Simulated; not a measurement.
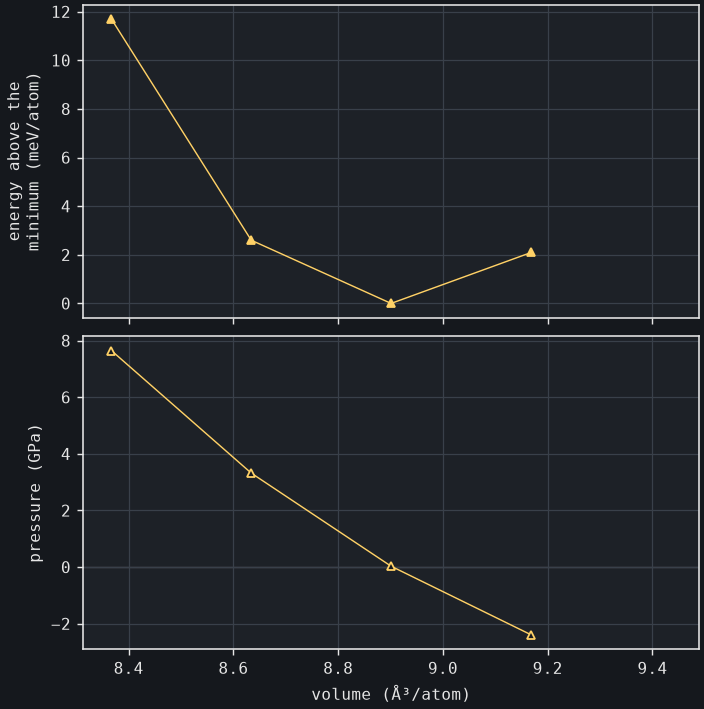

Plotted: energy above the minimum and pressure against volume for Li₃TaO₄, space group I4/mmm (No. 139).

Cell as given: a = 5.149 Å, b = 5.149 Å, c = 5.149 Å, α = 133.22°, β = 133.22°, γ = 68.31°; 8 atoms.

Computed with an electronic-structure code: third-order Birch-Murnaghan fit to density functional energies at scaled volumes of the given relaxed cell, shape and atoms relaxed at each volume; energies count from the fitted minimum; plane waves with PAW datasets, Γ-centred k mesh. Level: r2SCAN, no spin polarisation.

wave cutoff 500 eV; k mesh 10×10×10; occupations Gaussian; smearing width 0.02 eV.

The point at volume 9.436 Å³/atom is left out of the plot. What does the calculation give there?

```
volume (Å³/atom)  energy above the minimum (meV/atom)  pressure (GPa)
           9.436                                  7.5           -4.03
```

Keep in mind: pressure derivative unusual.

Wall-clock times with 8 atoms in the input, where recorded: r2SCAN fixed-volume relaxation (4 runs), 87 s to 1.7 min each; r2SCAN cell relaxation, 1.9 min. They ran on 2 threads of AMD EPYC (Zen 3). This isn't a like-for-like benchmark. The hosts were shared, so the times are rough. The program was a development build.
